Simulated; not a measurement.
# Run report: Zr4HO8 (charge +1), geometry relaxation (part 1 of 2)

System: Zr4HO8 (defect cell, 13 atoms in the cell, total charge +1).
Method: DFT PBE-D3(BJ), scalar-relativistic, plane waves, PAW, no spin polarisation.

The structure derives from an entry of the Crystallography Open Database. It belongs to a series of runs on one base structure; here: end point B relaxed. Figures and captions count atoms from 1; the log counts them from 0 in places.

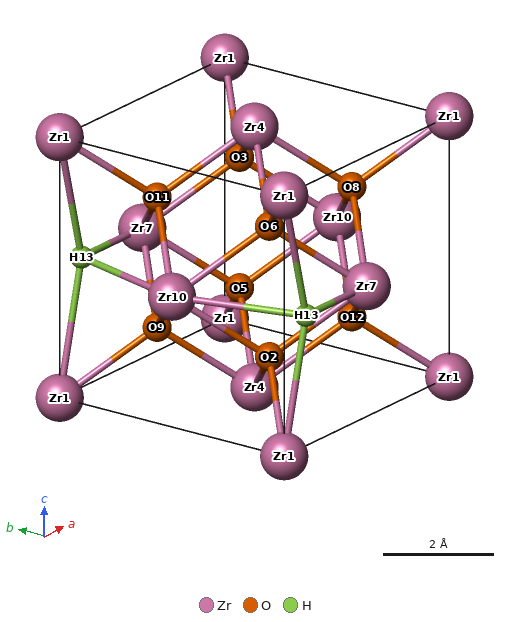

*The structure as given in the input (ball-and-stick view of the cell of the calculation, seen at an oblique angle; atoms are numbered from 1 in the order of the input).*

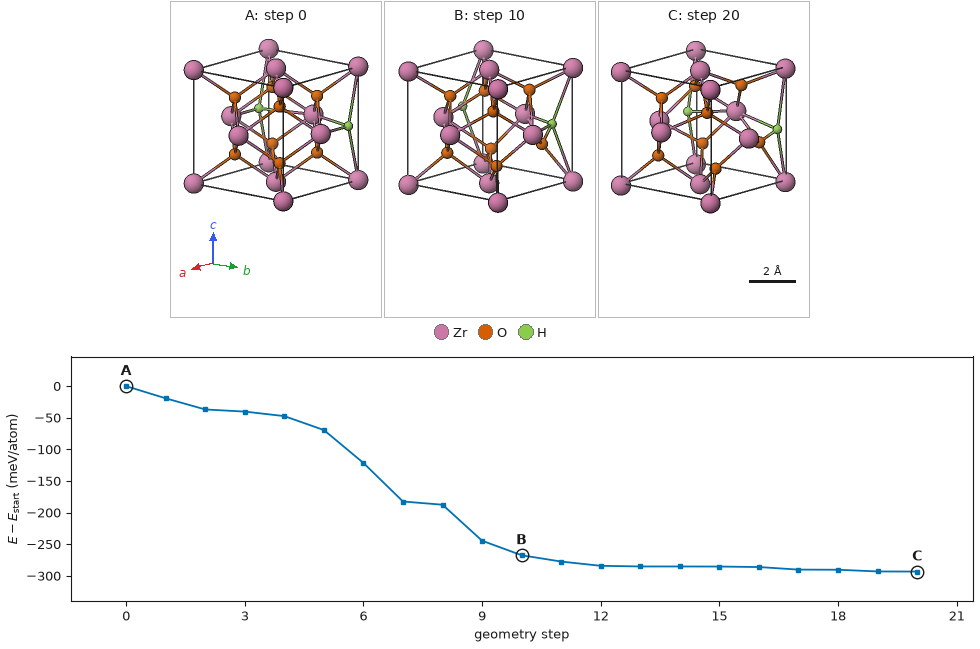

*Frames of the relaxation (ball-and-stick view of the cell of the calculation, seen at an oblique angle) above the curves, on which the letters mark them (the first geometry is step 0 here and step 1 in the log).*

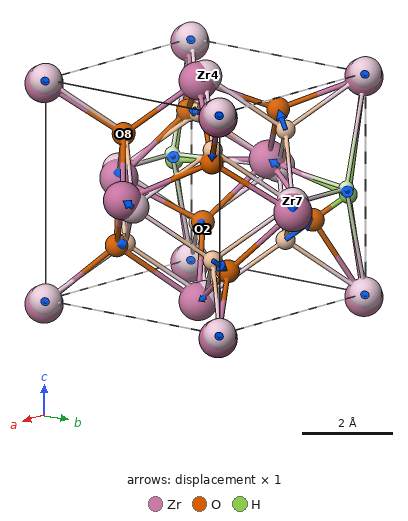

*Start (faint) and end (solid) with the displacements as blue arrows, at true length (ball-and-stick view of the cell of the calculation, seen at an oblique angle).*

The largest move is that of O9, 0.77 Å. Largest moves by element: O 0.77 Å, H 0.51 Å, Zr 0.29 Å. The cell doesn't change. Among the contacts that change: Zr4–O9 2.204 → 3.164 Å, O9–H13 1.897 → 0.978 Å, O5–Zr10 2.204 → 2.959 Å, Zr7–H13 1.876 → 2.468 Å. New near contacts form: O9–H13 (1.90 → 0.98 Å). Near contacts open: Zr4–O9 (2.20 → 3.16 Å). Among the angles that change: Zr4–O2–Zr10 109.5° → 135.5°, Zr1–O12–Zr10 109.5° → 125.1°, Zr1–H13–Zr10 86.3° → 101.6°. After 20 geometry steps the energy has fallen by 293 meV per atom. The largest force component goes from 4.3 to 0.0071 eV/Å. (Atoms are counted from 1 in the order of the input.)

These pictures come from the run below.

Input
```yaml
crystal:
  lattice:
    - [5.09, 0.0, 0.0]
    - [0.0, 5.09, 0.0]
    - [0.0, 0.0, 5.09]
  atoms:
    - { symbol: Zr, position: [0.0, 0.0, 0.0] }
    - { symbol: O, position: [0.25, 0.25, 0.25] }
    - { symbol: O, position: [0.75, 0.75, 0.75] }
    - { symbol: Zr, position: [0.5, 0.5, 0.0] }
    - { symbol: O, position: [0.75, 0.75, 0.25] }
    - { symbol: O, position: [0.25, 0.25, 0.75] }
    - { symbol: Zr, position: [0.5, 0.0, 0.5] }
    - { symbol: O, position: [0.75, 0.25, 0.75] }
    - { symbol: O, position: [0.25, 0.75, 0.25] }
    - { symbol: Zr, position: [0.0, 0.5, 0.5] }
    - { symbol: O, position: [0.25, 0.75, 0.75] }
    - { symbol: O, position: [0.75, 0.25, 0.25] }
    - { symbol: H, position: [1.13136963, -0.00033329, 0.49993925] }
total_charge: 1
basis:
  ecutwfc: 420.0
kpoints:
  mp_grid: { grid: [2, 2, 2] }
hamiltonian:
  xc: pbe
  dispersion: d3bj
scf:
  occupations: { method: gaussian, width: 0.05 }
  lower_state_search: "off"
relax:
  f_tol: 0.03
  max_steps: 60
  adjacent_minimum: "off"
```

Command:
```bash
dft run input.yaml --threads 1 --pin off --max-ram 3072MiB --backend cpu --events-out ev --progress --plain --runs-dir out
```

Log
```
Engine: dft, aarch64-unknown-linux-gnu
Pseudopotentials: kind: paw
Pseudopotential: Zr, paw, valence charge 12, recommended cutoff 420 eV (normal), Zr.paw
Pseudopotential: O, paw, valence charge 6, recommended cutoff 420 eV (normal), O.paw
Pseudopotential: H, paw, valence charge 1, recommended cutoff 420 eV (normal), H.paw
Functional definition: PBE
  parameter kappa = 0.804
  parameter beta = 0.06672455060314922
  exchange = pbe_x(kappa = kappa, mu = beta*pi^2/3)
  correlation = pbe_c(beta = beta)
Crystal: 13 atoms, lattice volume = 131.872 Å³
Basis set: ecut = 420 eV, 2553 PW (Γ), exchange–correlation on 72×72×72 points (8 copies of the dense FFT grid, shifted against one another)
Bands: 61, of which v1, the nominal top of the filled ones, is band 48 counted from 1 (47 counted from 0)
Symmetry: 1 space group operations
Space group: P1 (ITA 1), of the structure as read, at distance tolerance 5.1e-5 Å
k-points: 8
Non-local potential: Zr, projectors of the file, l = 0: 3, l = 1: 2, l = 2: 2, l = 3: 2
Non-local potential: O, projectors of the file, l = 0: 2, l = 1: 2, l = 2: 1
Non-local potential: H, projectors of the file, l = 0: 2, l = 1: 1
PAW form: soft (Blöchl's): semilocal exchange-correlation on the pseudo side does not see the compensation charge
PAW one-centre angular grid: Zr, 590 points (default); XC on 64 Gauss nodes
PAW one-centre angular grid: O, 110 points (default); XC on 64 Gauss nodes
PAW one-centre angular grid: H, 110 points (default); XC on 64 Gauss nodes
Initial density: superposition of atomic densities (neutral atoms scaled as one to the charged cell's electrons: chi_scale 0, normalization atom), corrected by the library's trained network
Initial wavefunctions: pseudopotential atomic-orbital guess
Functional: x = pbe(κ = 0.804, μ = 0.2195149727645171), c = pbe(β = 0.06672455060314922)
SCF iter   1: F=—  HF=-21324.605846 eV  |F-HF|=—  |Δ(HF+E_count)|=         —  Δρ=3.43e-2  dr2=1.89e0  ethr=1.77e-3  ⟨swp⟩=4.6  Hψ=1797  notcnv=0  defer=29
preconditioner: auto → Resta (q_TF=auto, 2.588 Å⁻¹)  ε∞=4.3  [insulator: Δε(μ)=1.404 eV  Ē_g=16.592 eV  σ=0.050 eV  W_gap=1.00  n_scr=32 (ndim 8)  ℏωp=30.3 eV  f_vac=0.020  D(μ)=0.00/eV (n_scr^D=0)  ε∞_Penn≈4.3]
SCF iter   2: F=—  HF=-21324.099285 eV  |F-HF|=—  |Δ(HF+E_count)|=   5.07e-1  Δρ=1.36e-2  dr2=3.05e-1  ethr=1.77e-3  ⟨swp⟩=2.0  Hψ=779  notcnv=0  defer=38
SCF iter   3: F=—  HF=-21324.006811 eV  |F-HF|=—  |Δ(HF+E_count)|=   9.25e-2  Δρ=5.97e-3  dr2=5.75e-2  ethr=3.17e-4  ⟨swp⟩=2.1  Hψ=777  notcnv=0  defer=39
SCF iter   4: F=—  HF=-21323.992694 eV  |F-HF|=—  |Δ(HF+E_count)|=   1.41e-2  Δρ=2.09e-3  dr2=3.71e-3  ethr=5.99e-5  ⟨swp⟩=2.0  Hψ=773  notcnv=0  defer=39
SCF iter   5: F=—  HF=-21323.992133 eV  |F-HF|=—  |Δ(HF+E_count)|=   5.60e-4  Δρ=1.17e-3  dr2=1.84e-3  ethr=3.87e-6  ⟨swp⟩=2.0  Hψ=764  notcnv=0  defer=39
SCF iter   6: F=—  HF=-21323.991842 eV  |F-HF|=—  |Δ(HF+E_count)|=   2.92e-4  Δρ=2.60e-4  dr2=8.64e-5  ethr=1.92e-6  ⟨swp⟩=2.0  Hψ=695  notcnv=0  defer=39
SCF iter   7: F=-21323.991877 eV  HF=-21323.991874 eV  |F-HF|=3.25e-6  |Δ(HF+E_count)|=   3.24e-5  Δρ=7.51e-5  dr2=6.28e-6  ethr=2.34e-8  ⟨swp⟩=4.0  Hψ=1479  notcnv=0
SCF 1 converged in 7 iterations: F = -21323.991877 eV  dr2 = 6.28e-6
  greatest PAW one-centre occupation: 0.995 electrons in one spin orbital (limit 2), on the Zr atom at site 6 (counted from 0), in its partial waves of l = 0
relax step   1: F+E_penalty+E_count = -21323.99187731 eV  Δ(F+E_penalty+E_count) = +0.000e0 eV  max|allowed force component| = 4.317e0 eV/Å  Δτ_max = 0.0000 Å  (7 SCF iters, dr2 threshold 2.25e-5 eV, accepted)
Initial density: handed on by an earlier stage of this run
Initial wavefunctions: those handed on with the density
iter 1 solved again at ethr=2.07e-4 eV; its pass at ethr=3.10e-3 eV (dr2=1.98e-1 eV) is discarded
SCF iter   1: F=—  HF=-21324.286481 eV  |F-HF|=—  |Δ(HF+E_count)|=         —  Δρ=1.67e-2  dr2=1.97e-1  ethr=2.07e-4  ⟨swp⟩=1.0  Hψ=1814  notcnv=0  defer=31
preconditioner: auto → Resta (q_TF=auto, 2.588 Å⁻¹)  ε∞=4.4  [insulator: Δε(μ)=1.216 eV  Ē_g=16.501 eV  σ=0.050 eV  W_gap=1.00  n_scr=32 (ndim 8)  ℏωp=30.3 eV  f_vac=0.025  D(μ)=0.00/eV (n_scr^D=0)  ε∞_Penn≈4.4]
SCF iter   2: F=—  HF=-21324.247043 eV  |F-HF|=—  |Δ(HF+E_count)|=   3.94e-2  Δρ=7.89e-3  dr2=4.18e-2  ethr=2.05e-4  ⟨swp⟩=2.0  Hψ=809  notcnv=0  defer=31
SCF iter   3: F=—  HF=-21324.242561 eV  |F-HF|=—  |Δ(HF+E_count)|=   4.48e-3  Δρ=3.15e-3  dr2=8.71e-3  ethr=4.36e-5  ⟨swp⟩=2.0  Hψ=842  notcnv=0  defer=31
SCF iter   4: F=—  HF=-21324.241547 eV  |F-HF|=—  |Δ(HF+E_count)|=   1.01e-3  Δρ=7.49e-4  dr2=8.18e-4  ethr=9.08e-6  ⟨swp⟩=2.0  Hψ=710  notcnv=0  defer=35
SCF iter   5: F=—  HF=-21324.241766 eV  |F-HF|=—  |Δ(HF+E_count)|=   2.19e-4  Δρ=4.12e-4  dr2=1.81e-4  ethr=8.52e-7  ⟨swp⟩=2.1  Hψ=766  notcnv=0  defer=37
SCF iter   6: F=—  HF=-21324.241750 eV  |F-HF|=—  |Δ(HF+E_count)|=   1.57e-5  Δρ=1.11e-4  dr2=1.20e-5  ethr=1.04e-7  ⟨swp⟩=2.0  Hψ=1601  notcnv=0
SCF iter   7: F=-21324.241758 eV  HF=-21324.241759 eV  |F-HF|=9.68e-7  |Δ(HF+E_count)|=   8.97e-6  Δρ=4.43e-5  dr2=2.33e-6  ethr=1.25e-8  ⟨swp⟩=3.1  Hψ=1213  notcnv=0
SCF 2 converged in 7 iterations: F = -21324.241758 eV  dr2 = 2.33e-6
relax step   2: F+E_penalty+E_count = -21324.24175803 eV  Δ(F+E_penalty+E_count) = -2.499e-1 eV  max|allowed force component| = 1.517e0 eV/Å  Δτ_max = 0.1791 Å  (7 SCF iters, dr2 threshold 1.00e-4 eV, accepted)
SCF iter   1: F=—  HF=-21324.476044 eV  |F-HF|=—  |Δ(HF+E_count)|=         —  Δρ=7.32e-3  dr2=3.94e-2  ethr=1.11e-3  ⟨swp⟩=4.0  Hψ=1171  notcnv=0  defer=35
preconditioner: auto → Resta (q_TF=auto, 2.588 Å⁻¹)  ε∞=4.4  [insulator: Δε(μ)=1.107 eV  Ē_g=16.521 eV  σ=0.050 eV  W_gap=1.00  n_scr=32 (ndim 8)  ℏωp=30.3 eV  f_vac=0.022  D(μ)=0.00/eV (n_scr^D=0)  ε∞_Penn≈4.4]
SCF iter   2: F=—  HF=-21324.470677 eV  |F-HF|=—  |Δ(HF+E_count)|=   5.37e-3  Δρ=3.72e-3  dr2=9.84e-3  ethr=4.10e-5  ⟨swp⟩=2.0  Hψ=817  notcnv=0  defer=37
SCF iter   3: F=—  HF=-21324.470828 eV  |F-HF|=—  |Δ(HF+E_count)|=   1.51e-4  Δρ=9.76e-4  dr2=9.23e-4  ethr=1.02e-5  ⟨swp⟩=2.0  Hψ=820  notcnv=0  defer=37
SCF iter   4: F=—  HF=-21324.470799 eV  |F-HF|=—  |Δ(HF+E_count)|=   2.93e-5  Δρ=3.90e-4  dr2=2.04e-4  ethr=9.62e-7  ⟨swp⟩=2.0  Hψ=703  notcnv=0  defer=37
SCF iter   5: F=—  HF=-21324.470810 eV  |F-HF|=—  |Δ(HF+E_count)|=   1.14e-5  Δρ=1.58e-4  dr2=3.21e-5  ethr=1.04e-7  ⟨swp⟩=2.5  Hψ=1553  notcnv=0
SCF iter   6: F=-21324.470811 eV  HF=-21324.470813 eV  |F-HF|=2.15e-6  |Δ(HF+E_count)|=   3.05e-6  Δρ=6.98e-5  dr2=6.46e-6  ethr=3.35e-8  ⟨swp⟩=3.9  Hψ=1218  notcnv=0
SCF 3 converged in 6 iterations: F = -21324.470811 eV  dr2 = 6.46e-6
relax step   3: F+E_penalty+E_count = -21324.47081111 eV  Δ(F+E_penalty+E_count) = -2.291e-1 eV  max|allowed force component| = 1.569e0 eV/Å  Δτ_max = 0.1954 Å  (6 SCF iters, dr2 threshold 1.00e-4 eV, accepted)
[...]
preconditioner: auto → Resta (q_TF=auto, 2.588 Å⁻¹)  ε∞=4.4  [insulator: Δε(μ)=1.297 eV  Ē_g=16.529 eV  σ=0.050 eV  W_gap=1.00  n_scr=32 (ndim 8)  ℏωp=30.3 eV  f_vac=0.022  D(μ)=0.00/eV (n_scr^D=0)  ε∞_Penn≈4.4]
relax step   4: F+E_penalty+E_count = -21324.51473091 eV  Δ(F+E_penalty+E_count) = -4.392e-2 eV  max|allowed force component| = 8.756e-1 eV/Å  Δτ_max = 0.0280 Å  (5 SCF iters, dr2 threshold 1.00e-4 eV, accepted)
preconditioner: auto → Resta (q_TF=auto, 2.588 Å⁻¹)  ε∞=4.4  [insulator: Δε(μ)=1.519 eV  Ē_g=16.550 eV  σ=0.050 eV  W_gap=1.00  n_scr=32 (ndim 8)  ℏωp=30.3 eV  f_vac=0.023  D(μ)=0.00/eV (n_scr^D=0)  ε∞_Penn≈4.4]
relax step   5: F+E_penalty+E_count = -21324.60752550 eV  Δ(F+E_penalty+E_count) = -9.279e-2 eV  max|allowed force component| = 7.463e-1 eV/Å  Δτ_max = 0.0881 Å  (6 SCF iters, dr2 threshold 1.00e-4 eV, accepted)
preconditioner: auto → Resta (q_TF=auto, 2.588 Å⁻¹)  ε∞=4.3  [insulator: Δε(μ)=1.930 eV  Ē_g=16.602 eV  σ=0.050 eV  W_gap=1.00  n_scr=32 (ndim 8)  ℏωp=30.3 eV  f_vac=0.024  D(μ)=0.00/eV (n_scr^D=0)  ε∞_Penn≈4.3]
relax step   6: F+E_penalty+E_count = -21324.89371761 eV  Δ(F+E_penalty+E_count) = -2.862e-1 eV  max|allowed force component| = 1.782e0 eV/Å  Δτ_max = 0.1697 Å  (6 SCF iters, dr2 threshold 1.00e-4 eV, accepted)
preconditioner: auto → Resta (q_TF=auto, 2.588 Å⁻¹)  ε∞=4.3  [insulator: Δε(μ)=2.723 eV  Ē_g=16.721 eV  σ=0.050 eV  W_gap=1.00  n_scr=32 (ndim 8)  ℏωp=30.3 eV  f_vac=0.024  D(μ)=0.00/eV (n_scr^D=0)  ε∞_Penn≈4.3]
relax step   7: F+E_penalty+E_count = -21325.57072789 eV  Δ(F+E_penalty+E_count) = -6.770e-1 eV  max|allowed force component| = 2.420e0 eV/Å  Δτ_max = 0.1951 Å  (6 SCF iters, dr2 threshold 1.00e-4 eV, accepted)
preconditioner: auto → Resta (q_TF=auto, 2.588 Å⁻¹)  ε∞=4.2  [insulator: Δε(μ)=3.162 eV  Ē_g=16.855 eV  σ=0.050 eV  W_gap=1.00  n_scr=32 (ndim 8)  ℏωp=30.3 eV  f_vac=0.025  D(μ)=0.00/eV (n_scr^D=0)  ε∞_Penn≈4.2]
relax step   8: F+E_penalty+E_count = -21326.36275393 eV  Δ(F+E_penalty+E_count) = -7.920e-1 eV  max|allowed force component| = 2.230e0 eV/Å  Δτ_max = 0.2000 Å  (6 SCF iters, dr2 threshold 1.00e-4 eV, accepted)
preconditioner: auto → Resta (q_TF=auto, 2.588 Å⁻¹)  ε∞=4.2  [insulator: Δε(μ)=3.550 eV  Ē_g=17.056 eV  σ=0.050 eV  W_gap=1.00  n_scr=32 (ndim 8)  ℏωp=30.3 eV  f_vac=0.027  D(μ)=0.00/eV (n_scr^D=0)  ε∞_Penn≈4.2]
relax step   9: F+E_penalty+E_count = -21326.42882006 eV  Δ(F+E_penalty+E_count) = -6.607e-2 eV  max|allowed force component| = 6.558e0 eV/Å  Δτ_max = 0.1950 Å  (7 SCF iters, dr2 threshold 1.00e-4 eV, accepted)
preconditioner: auto → Resta (q_TF=auto, 2.588 Å⁻¹)  ε∞=4.2  [insulator: Δε(μ)=4.018 eV  Ē_g=17.042 eV  σ=0.050 eV  W_gap=1.00  n_scr=32 (ndim 8)  ℏωp=30.3 eV  f_vac=0.024  D(μ)=0.00/eV (n_scr^D=0)  ε∞_Penn≈4.2]
  greatest PAW one-centre occupation: 0.995 electrons in one spin orbital (limit 2), on the Zr atom at site 3 (counted from 0), in its partial waves of l = 0
relax step  10: F+E_penalty+E_count = -21327.16931240 eV  Δ(F+E_penalty+E_count) = -7.405e-1 eV  max|allowed force component| = 8.690e-1 eV/Å  Δτ_max = 0.2000 Å  (7 SCF iters, dr2 threshold 1.00e-4 eV, accepted)
preconditioner: auto → Resta (q_TF=auto, 2.588 Å⁻¹)  ε∞=4.1  [insulator: Δε(μ)=4.221 eV  Ē_g=17.142 eV  σ=0.050 eV  W_gap=1.00  n_scr=32 (ndim 8)  ℏωp=30.3 eV  f_vac=0.023  D(μ)=0.00/eV (n_scr^D=0)  ε∞_Penn≈4.1]
relax step  11: F+E_penalty+E_count = -21327.46764881 eV  Δ(F+E_penalty+E_count) = -2.983e-1 eV  max|allowed force component| = 6.139e-1 eV/Å  Δτ_max = 0.2000 Å  (6 SCF iters, dr2 threshold 4.72e-5 eV, accepted)
preconditioner: auto → Resta (q_TF=auto, 2.588 Å⁻¹)  ε∞=4.1  [insulator: Δε(μ)=4.239 eV  Ē_g=17.170 eV  σ=0.050 eV  W_gap=1.00  n_scr=32 (ndim 8)  ℏωp=30.3 eV  f_vac=0.023  D(μ)=0.00/eV (n_scr^D=0)  ε∞_Penn≈4.1]
relax step  12: F+E_penalty+E_count = -21327.59735116 eV  Δ(F+E_penalty+E_count) = -1.297e-1 eV  max|allowed force component| = 1.205e0 eV/Å  Δτ_max = 0.1964 Å  (6 SCF iters, dr2 threshold 2.36e-5 eV, accepted)
preconditioner: auto → Resta (q_TF=auto, 2.588 Å⁻¹)  ε∞=4.1  [insulator: Δε(μ)=4.267 eV  Ē_g=17.199 eV  σ=0.050 eV  W_gap=1.00  n_scr=32 (ndim 8)  ℏωp=30.3 eV  f_vac=0.023  D(μ)=0.00/eV (n_scr^D=0)  ε∞_Penn≈4.1]
relax step  13: F+E_penalty+E_count = -21327.68478244 eV  Δ(F+E_penalty+E_count) = -8.743e-2 eV  max|allowed force component| = 2.515e-1 eV/Å  Δτ_max = 0.2000 Å  (6 SCF iters, dr2 threshold 1.00e-4 eV, accepted)
preconditioner: auto → Resta (q_TF=auto, 2.588 Å⁻¹)  ε∞=4.1  [insulator: Δε(μ)=4.270 eV  Ē_g=17.204 eV  σ=0.050 eV  W_gap=1.00  n_scr=32 (ndim 8)  ℏωp=30.3 eV  f_vac=0.024  D(μ)=0.00/eV (n_scr^D=0)  ε∞_Penn≈4.1]
```

Cost: the PBE-D3(BJ) relaxation behind this (13 atoms in its input) took 58 s of wall time on one thread of Arm Neoverse V2. The host was shared with other jobs. The program was a development build.
